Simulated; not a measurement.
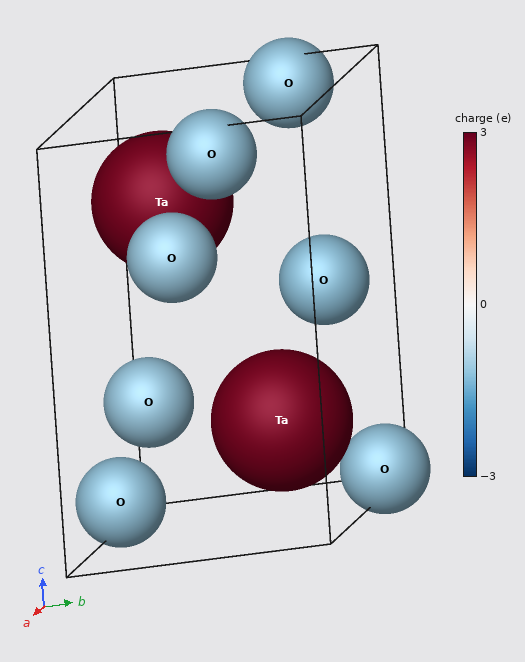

We look at a spheres-only model of the crystal slightly off an axis. The wireframe shows the simulation cell. The atoms of this Ta2O5 cell are coloured by their Bader charge.

The numbers come from DFT, PAW plane waves, PBEsol, using a basis cut at 420 eV, a 7×7×4 sampling of the Brillouin zone, Fermi-Dirac smearing of 0.14 eV, no spin polarisation. The pressure of the cell is 22 GPa.

What do the colours say about charge transfer?

Answer. Most positive: Ta; most negative: O. Charges: about Ta +2.8 e; O -1.2 to -1.1 e.

The picture shows a measured structure from the Crystallography Open Database; the geometry isn't optimised. It went into a calculation with the program.

At this level of theory the cell isn't at rest (compressed, at 22 GPa and force components up to 7.3 eV/Å), so its distances can differ from those at equilibrium, the more so the softer the solid.

Timing: the run behind this (7 atoms in its input) took 81 s of wall time on one thread (processor not recorded). The program was a development build.
